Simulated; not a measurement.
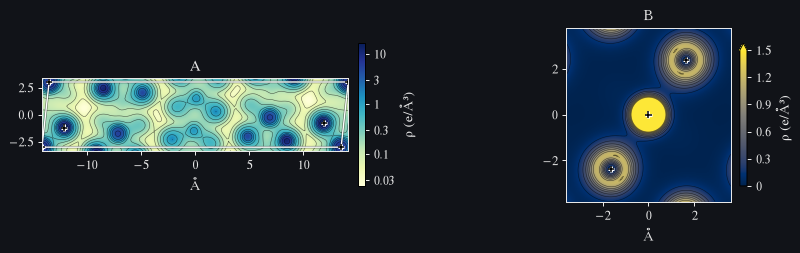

The valence electron density of 2 systems, each on a plane through atoms (crosses mark nuclei in the plane).

Computed with DFT PBE+D3(BJ), scalar-relativistic, plane waves, PAW.

System 1: Te₂Mo, the (111) plane of the calculation cell. Space group P6₃/mmc; a cell that goes back to a database of computed crystals (as listed there, or changed since), not necessarily the ambient phase; computed without spin polarisation.

```cif
data_structure
_symmetry_space_group_name_H-M 'P 1'
_symmetry_Int_Tables_number 1
_cell_length_a 3.4967
_cell_length_b 3.4967
_cell_length_c 27.4108
_cell_angle_alpha 90.000
_cell_angle_beta 90.000
_cell_angle_gamma 120.000
_cell_volume 290.24
loop_
_atom_site_label
_atom_site_type_symbol
_atom_site_fract_x
_atom_site_fract_y
_atom_site_fract_z
_atom_site_occupancy
Te1 Te 0.33333 0.66667 0.80870 1
Te2 Te 0.33333 0.66667 0.30871 1
Te3 Te 0.66667 0.33333 0.55870 1
Te4 Te 0.66667 0.33333 0.05872 1
Te5 Te 0.66667 0.33333 0.69129 1
Te6 Te 0.66667 0.33333 0.19130 1
Te7 Te 0.33333 0.66667 0.94128 1
Te8 Te 0.33333 0.66667 0.44130 1
Mo1 Mo 0.33333 0.66667 0.62500 1
Mo2 Mo 0.33333 0.66667 0.12501 1
Mo3 Mo 0.66667 0.33333 0.87499 1
Mo4 Mo 0.66667 0.33333 0.37500 1
```

System 2: CaBr₂, the (001) plane of the conventional cell. Space group Pnnm.

Which map belongs to which system?

Panel A is system 1, Te₂Mo: the plane holds Te and Mo. Te–Mo (2.72 Å): ρ at the midpoint is about 0.45 e/Å³. Panel B is system 2, CaBr₂: the plane holds Ca and Br. Ca–Br (2.89 Å): ρ is about 0.2 e/Å³ halfway, with its minimum of 0.17 e/Å³ about 1.3 Å from Ca.

Cost: of two timed runs behind this (PBE+D3(BJ) cell relaxation; inputs of 6 to 12 atoms), the shorter needed 44 s of wall time and the longer 95 s, on 1 to 2 threads of AMD EPYC 7R43 (Zen 3) or Intel Xeon Platinum 8488C (Sapphire Rapids). Launch command of the longer: `dft run input.yaml --threads 1 --pin off --max-ram 2560MiB --backend cpu --events-out ev --progress --plain --runs-dir out`. The hosts were shared, and the program was a development build.
